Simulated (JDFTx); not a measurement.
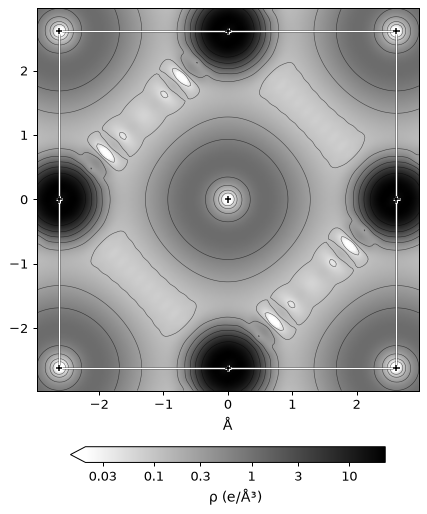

The valence electron density on a plane through atoms (crosses mark nuclei in the plane).

All numbers below come from Kohn-Sham DFT of a periodic cell, PBE, PseudoDojo-SR-PBE-0.5-standard in JDFTx.

Candidates:
A. MgS, a = 5.24 Å, b = 5.24 Å, c = 5.24 Å, α = 90.00°, β = 90.00°, γ = 90.00°. Space group Fm-3m.
B. Hg, a = 3.73 Å, b = 3.73 Å, c = 3.81 Å, α = 90.00°, β = 90.00°, γ = 90.00°. Space group I4/mmm; a cell that goes back to a database of computed crystals (as listed there, or changed since), not necessarily the ambient phase.
C. ZrN, a = 4.60 Å, b = 4.60 Å, c = 4.60 Å, α = 90.00°, β = 90.00°, γ = 90.00°. Space group Fm-3m.

Which system is this?

Candidate A: MgS on the (001) plane of the conventional cell, which holds S and Mg. Mg–S (2.62 Å): ρ at the midpoint is about 0.26 e/Å³.

Run times: 3 timed runs behind this (PBE equation of state) needed 47 to 93 s of wall time each, on one thread of Arm Neoverse V1. Launch command of the longest: `jdftx -c 1 -i MgS.in -o MgS.out`. The hosts were shared with other jobs, which can slow a run.
